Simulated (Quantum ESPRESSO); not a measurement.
## A series of single points on PtS2

System: PtS2 (P-3m1, 3 atoms in the cell).
Method: Kohn-Sham DFT of a periodic cell, PBEsol with D3, DFT+U, PseudoDojo 0.4.1 SR PBEsol standard, no spin polarisation (Quantum ESPRESSO 7.5).

The 7 runs differ only in the geometry, by an even scaling of the cell at fixed fractional positions. The structure derives from an entry of the Crystallography Open Database.

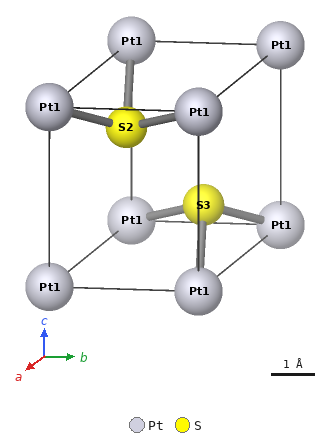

Figure 1. The structure of run 4 (ball-and-stick view of the cell of the calculation, seen at an oblique angle; atoms are numbered from 1 in the order of the input). An atom can appear more than once, as a periodic image.

**Input of run 4**
```
&CONTROL
  calculation = 'scf'
  prefix = 'pwscf'
  outdir = './tmp'
  pseudo_dir = './pseudo'
  tprnfor = .true.
  tstress = .true.
  disk_io = 'nowf'
/
&SYSTEM
  ibrav = 0
  nat = 3
  ntyp = 2
  ecutwfc = 126
  nbnd = 25
  occupations = 'fixed'
  vdw_corr = 'grimme-d3'
  dftd3_version = 3
/
&ELECTRONS
  conv_thr = 6d-10
  electron_maxstep = 120
  mixing_beta = 0.1
  diagonalization = 'paro'
/
ATOMIC_SPECIES
Pt   195.0840 Pt.upf
S     32.0600 S.upf
CELL_PARAMETERS angstrom
   3.5432000000    0.0000000000    0.0000000000
  -1.7716000000    3.0685012107    0.0000000000
   0.0000000000    0.0000000000    5.0388000000
ATOMIC_POSITIONS crystal
Pt     0.0000000000    0.0000000000    0.0000000000
S      0.6666666667    0.3333333333    0.7730000000
S      0.3333333333    0.6666666667    0.2270000000
K_POINTS automatic
6 6 4 0 0 0
HUBBARD {ortho-atomic}
U Pt-5d 8.0
```

Command:
```bash
OMP_NUM_THREADS=1 pw.x -in pw.in > pw.out
```

Lattice vectors (Å) and fractional positions of run 4:
```
   3.543200    0.000000    0.000000
  -1.771600    3.068501    0.000000
   0.000000    0.000000    5.038800
Pt  0.000000  0.000000  0.000000
S   0.666667  0.333333  0.773000
S   0.333333  0.666667  0.227000
```

Run 5 differs from it as follows:
```diff
-   3.5432000000    0.0000000000    0.0000000000
-  -1.7716000000    3.0685012107    0.0000000000
-   0.0000000000    0.0000000000    5.0388000000
+   3.5666655845    0.0000000000    0.0000000000
+  -1.7833327923    3.0888230030    0.0000000000
+   0.0000000000    0.0000000000    5.0721705089
```

**Results, with one run withheld**

| run | volume per atom (Å³) | free energy per atom, from the lowest run given (meV) | pressure (GPa) | gap on the mesh (eV) |
| --- | --- | --- | --- | --- |
| 1 | 17.165 | 89.81 | 17.44 | 0.85 |
| 2 | 17.531 | 55.06 | 13.12 | 0.82 |
| 3 | 17.896 | 29.63 | 9.25 | 0.78 |
| 4 | 18.261 | 12.54 | 5.79 | 0.73 |
| 5 | 18.626 | ? | ? | ? |
| 6 | 18.992 | 0.00 | −0.09 | 0.65 |
| 7 | 19.357 | 3.08 | −2.57 | 0.62 |

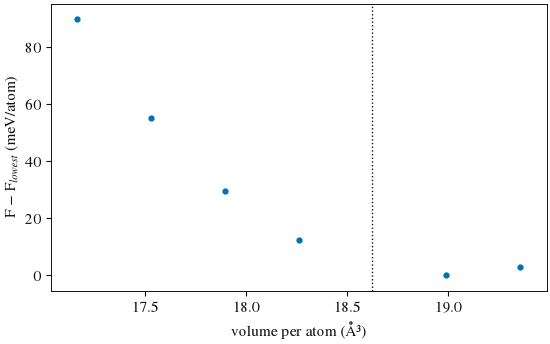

Figure 2. Free energy per atom of the runs given; the dotted line marks run 5.

Fit the runs given and predict run 5.

A cubic polynomial in V^(−2/3) (the Birch–Murnaghan form), fitted to the 6 runs given, misses them by at most 0.02 meV per atom. With x = V^(−2/3) − 0.14467 Å⁻², it reads F = 15.947 + 7765.3 x + 9.5194e+05 x² + 1.8576e+06 x³ (meV per atom). At run 5 it gives 2.92 meV per atom, and the run itself gives 2.92. The slope of the fit gives a pressure −dF/dV of 2.70 GPa there, and the run prints 2.69 GPa. The fit has its minimum at 18.980 Å³ per atom, where V d²F/dV² gives 138 GPa. Cell shape and fractional positions are held, so this is the stiffness under even scaling; the relaxed bulk modulus wasn't computed and can be far lower in a crystal of layers, chains or molecules like this one. The gap on the mesh goes, without turning, from 0.85 eV in run 1 to 0.62 eV in run 7; run 5 has 0.69 eV. These are gaps of this functional on this mesh, which can miss the band edges; they aren't the measured gap.

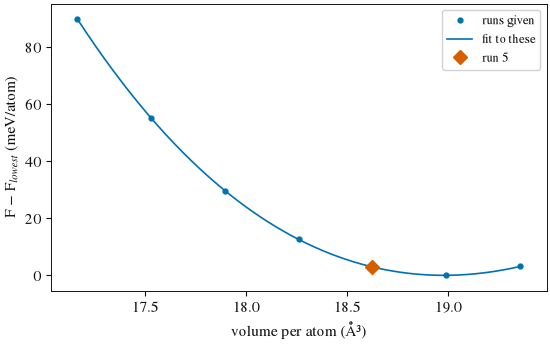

Figure 3. The fit and the withheld run.

**Some lines of the output (run 5)**
```
[...]
     total energy              =    -305.00140726 Ry
     total energy              =    -305.03810848 Ry
     total energy              =    -305.04086887 Ry
     total energy              =    -305.04108868 Ry
     total energy              =    -305.04118597 Ry
     total energy              =    -305.04118791 Ry
     total energy              =    -305.04118850 Ry
     total energy              =    -305.04118818 Ry
     total energy              =    -305.04118844 Ry
     highest occupied, lowest unoccupied level (ev):    10.3328   11.0230
!    total energy              =    -305.04118844 Ry
     The total energy is the sum of the following terms:
     Computing stress (Cartesian axis) and pressure
          total   stress  (Ry/bohr**3)                   (kbar)     P=       26.89
```

Notes: Settings noted for this run: mixing_beta set to 0.1; diagonalization set to paro; ecut_scale set to 1.5. Spin–orbit coupling is left out, which matters for Pt.

Timing: 7 timed runs behind this (PBEsol+D3+U single point; inputs of 3 atoms) took 2.1 to 2.3 min of wall time each (median 2.2 min), on one thread of Intel Xeon Platinum 8581C (Emerald Rapids). The hosts were shared with other jobs, which can slow a run.
